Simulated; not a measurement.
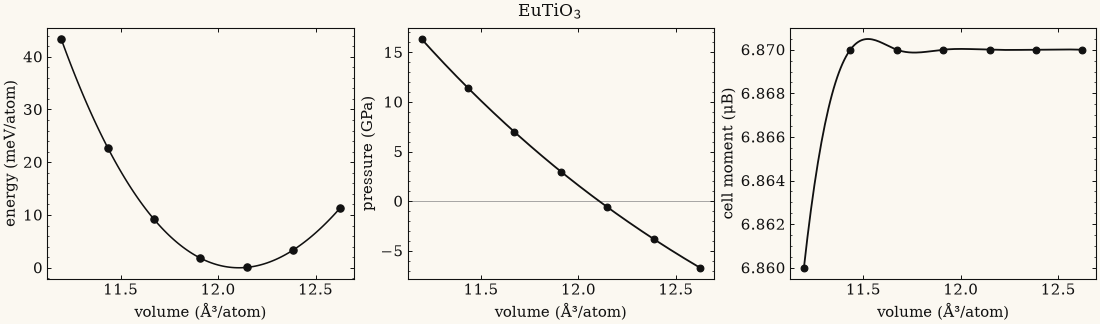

The picture above shows the energy, pressure and cell moment against volume for EuTiO₃, space group Pm-3m (No. 221).

Cell as given: a = 3.905 Å, b = 3.905 Å, c = 3.905 Å, α = 90.00°, β = 90.00°, γ = 90.00°; 5 atoms.

Method: all-electron LAPW DFT, collinear spins; energies at scaled volumes of the given cell, shape and fractions fixed, counted from the fit's minimum, third-order Birch-Murnaghan fit. Level: PBE, collinear spin.

```
         setting                                   value
          k mesh                                   7×7×7
     occupations                             Fermi–Dirac
  smearing width                                 0.05 eV
      potentials  all electron LAPW, scalar relativistic
program settings               basis error eV/atom 0.001
```

**What equilibrium volume and bulk modulus follow from the curve?**

A third-order Birch–Murnaghan fit gives V0 = 12.11 Å³/atom, B0 = 176 GPa and B′ = 4.4.

**Read off the course of the pressure.**

It falls from 16.34 GPa at volume 11.19 Å³/atom to −6.71 GPa at 12.62 Å³/atom, and changes sign near 12.11 Å³/atom.

**How does the cell moment vary with volume?**

It stays at about 6.87 μB.

Timing: the PBE equation of state behind this (5 atoms in its input) needed 6 min on 4 threads of Intel Xeon at 2.5 GHz (Skylake/Cascade Lake). The host was shared, so the time is rough. The program was a development build.
